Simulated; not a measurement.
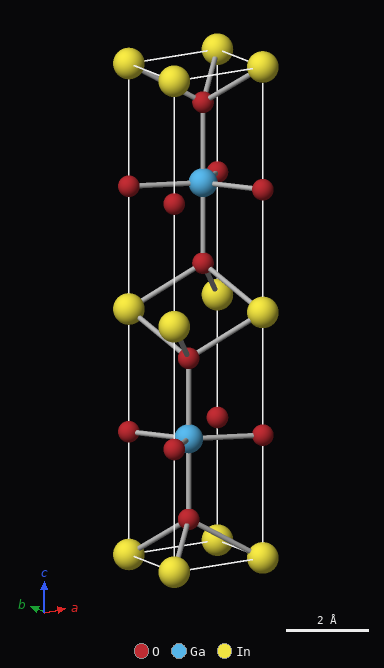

A ball-and-stick picture of a crystal structure, seen slightly off an axis. The outline marks the simulation cell.

```
CELL_PARAMETERS angstrom
1.66817 2.88936 0.00000
-1.66817 2.88936 0.00000
0.00000 0.00000 12.13484
ATOMIC_POSITIONS crystal
O 0.33330 0.33340 0.08610
O 0.66660 0.66670 0.58610
O 0.33330 0.33340 0.41390
O 0.66670 0.66670 0.91390
O 0.00000 0.00000 0.25000
O 0.00000 0.00000 0.75000
Ga 0.33330 0.33340 0.25000
Ga 0.66660 0.66670 0.75000
In 0.00000 0.00000 0.00000
In 0.00000 0.00000 0.50000
```

Calculation details: unnamed code, DFT, PAW plane waves, r2SCAN, spin-orbit; E_cut = 500 eV, k-point mesh 9×9×2, Methfessel-Paxton smearing of 0.035 eV, no moments seeded, so the run stays non-magnetic, spinor wavefunctions.

### How are the electrons shared out in a Bader analysis?

In +1.97 e; Ga +1.97 e; O -1.32 e.

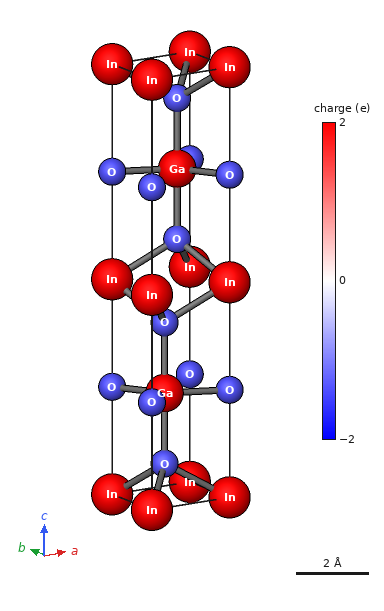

The atoms coloured by those charges.

About the cell: it is a structure as deposited in the Crystallography Open Database, scaled to 102.4 % of the listed volume, and it is unrelaxed. An electronic-structure calculation with the program was run on it.

Time and hardware: the run behind this (10 atoms in its input) needed 2 min (wall time) on 4 threads (processor not recorded). The program was a development build.
